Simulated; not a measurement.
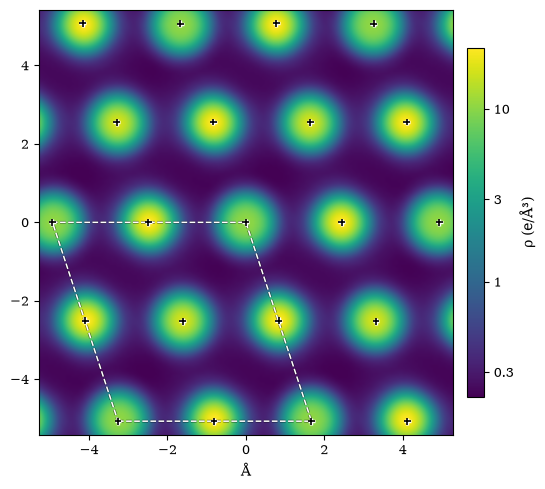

The valence electron density on a plane through atoms (crosses mark nuclei in the plane).

The calculation used DFT PBE, scalar-relativistic, plane waves, PAW.

Candidates:
A. ScAl₃, a = 5.79 Å, b = 5.79 Å, c = 7.14 Å, α = 90.00°, β = 90.00°, γ = 120.00°. Space group R-3m; a structure from a database of computed crystals, not necessarily the ambient phase.
B. TiVCr, a = 4.93 Å, b = 5.34 Å, c = 6.77 Å, α = 98.26°, β = 96.31°, γ = 108.25°. Space group P1; a generated structure, not necessarily the stable one; computed without spin polarisation.
C. AlN, a = 4.34 Å, b = 4.34 Å, c = 4.34 Å, α = 90.00°, β = 90.00°, γ = 90.00°. Space group F-43m; a structure from a database of computed crystals, not necessarily the ambient phase; changed on purpose from its base cell (equal strain along all axes, cell held, atoms relaxed: -1.5 %); computed pressure about 10 GPa in this cell.

Q: Which candidate gave the map?

A: Candidate B: TiVCr on the (001) plane of the conventional cell, which holds Ti, V and Cr. Ti–Cr (2.45 Å): the density is about 0.37 e/Å³ at the midpoint. V–Cr (2.46 Å): ρ at the midpoint is about 0.38 e/Å³.

Wall-clock times: PBE single point (2 runs, 4 to 12 atoms), 2.5 to 36 s each on 1 to 4 threads; PBE cell relaxation (12 atoms), 31 s on 2 threads. They ran on various Intel Xeon processors. Each time covers all that its run computed. The hosts were shared, and the program was a development build.
